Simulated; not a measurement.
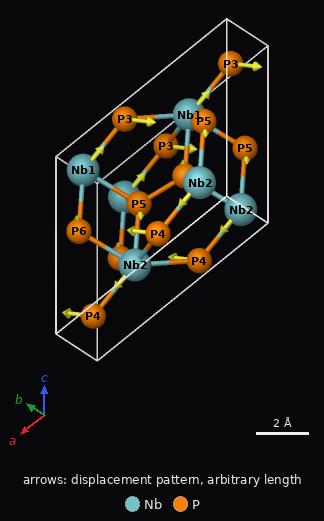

The lowest optical mode of crystalline NbP2, space group C2/m (No. 12), at the zone centre. The yellow arrows give the relative displacements of the atoms. The picture is a ball-and-stick view of the conventional cell (2 times the calculation's cell), seen from a free direction. Lengths and directions refer to the drawn axes.

Level of theory: DFT PBEsol, scalar-relativistic, plane waves, PAW. Set-up: plane-wave cutoff 420 eV; k-point mesh 12 × 12 × 6; occupations fermi dirac; smearing width 0.15 eV; no spin polarisation.

The frequencies depend somewhat on the k-mesh and the smearing.

> Is the structure stable against all modes at this point?

Yes: this softest mode has a real frequency, and so have all others here. That speaks for this wave vector alone: the rest of the zone wasn't checked in this run. This is the A_g mode at 4.88 THz, the lowest optical level, Raman-active by symmetry. Atoms of one kind move against one another, with no net shift of any sublattice; it mainly bends the Nb–Nb, Nb–P, P–P bonds; the kinetic energy is shared as Nb 59 %, P 41 %.

Run time: the PBEsol phonon run behind this needed 2.4 min of wall time on 4 threads of Intel Xeon Platinum 8375C (Ice Lake), with a peak memory of 2.4 GiB. Command: `dft run input.yaml --threads 4 --pin off --max-ram 12288MiB --backend cpu --events-out ev --progress --plain --runs-dir out`. The host was shared, so the time is rough. The program was a development build.
